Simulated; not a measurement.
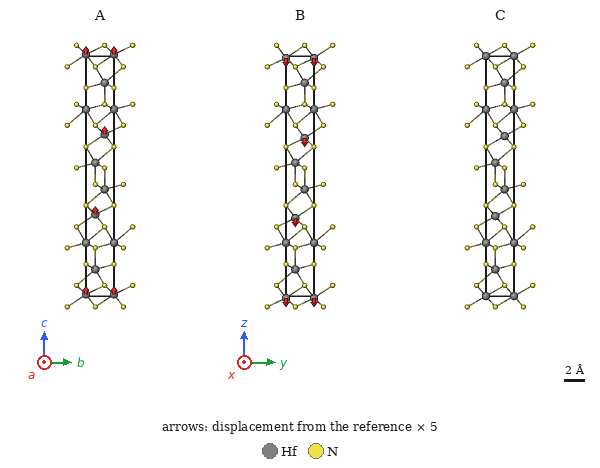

A crystal of Hf₃N₄ (R-3m): a Hf atom (one in each cell of 7 atoms) is moved along Cartesian [0 0 1], all else fixed. The picture is a ball-and-stick view of the conventional cell (3 times the calculation's cell), seen along the a axis. Red arrows: displacements from the reference. Lengths and directions refer to the drawn axes.

All numbers below come from DFT PBEsol, scalar-relativistic, plane waves, PAW. Settings: plane-wave cutoff 420 eV; k-point mesh 12 × 12 × 12; occupations gaussian; smearing width 0.05 eV; no spin polarisation. Energies (free energies at the smearing named) are counted from the cell as listed in its source, which wasn't relaxed.

Order these geometries by energy, lowest first.

Answer. Lowest first: C (the displacement 0.00 Å, 0 meV/cell), A (the displacement 0.18 Å, 268 meV/cell), B (the displacement −0.20 Å, 331 meV/cell). Over the whole scan: the lowest computed point lies at the displacement 0.00 Å (0 meV/cell). A fit over the points gives a curvature at zero of about 17 eV/Å². The well is symmetric. The distortion takes the space group from R-3m to R3m.

Run times: 10 of the runs behind this (PBEsol single point; inputs of 7 atoms) took 18 to 31 s of wall time each (median 21 s), on 2 threads of Intel Xeon 6975P-C (Granite Rapids). Launch command: `dft run input.yaml --threads 2 --pin off --max-ram 5120MiB --backend cpu --events-out ev --progress --plain --runs-dir out`. The hosts were shared, and the program was a development build.
